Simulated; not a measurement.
Read the following structure.

```
CELL_PARAMETERS angstrom
-1.37435 0.00000 1.99914
-2.74670 0.00000 -1.99778
2.06052 -3.56893 -0.00068
ATOMIC_POSITIONS crystal
Ni 0.00000 0.00000 0.00000
Ni 0.33333 0.33333 0.66667
Ni 0.66667 0.66667 0.33333
```

> What would you see if this were drawn?

The element is nickel. Strictly the space group is R-3m (No. 166, within 0.01 Å). It is a distorted form of a face-centred cubic structure, space group Fm-3m (No. 225) within 0.25 Å: face-centred cubic (Cu type). The cell holds three atoms. About every Ni there are twelve Ni in a cuboctahedral arrangement at 2.38 to 2.43 Å. The bonds build a three-dimensional framework.

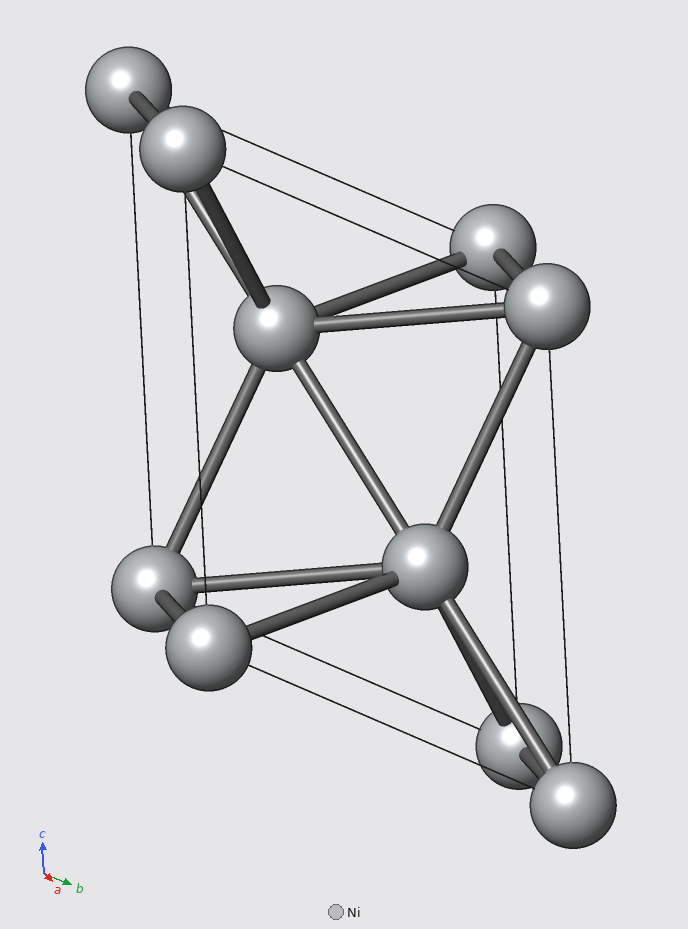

Structure drawing (ball-and-stick), viewed slightly off an axis. One unit cell is outlined, and atoms on its boundary appear in each equivalent place.

The cell started as a structure based on an entry of the Materials Project. It was relaxed with the program, DFT LDA, scalar-relativistic, plane waves, PAW under a constraint or pressure on the cell, so some stress remains.

At this level of theory the cell isn't at rest (compressed, at 7 GPa), so its distances can differ from those at equilibrium, the more so the softer the solid.

The LDA cell relaxation behind this (3 atoms in its input) took 82 s of wall time on 4 threads of Arm Neoverse V1, with a peak memory of 0.83 GiB. Command: `dft run input.yaml --threads 4 --pin off --max-ram 8192MiB --backend cpu --events-out ev --progress --plain --runs-dir out`. The host was shared, so the time is rough. The program was a development build.
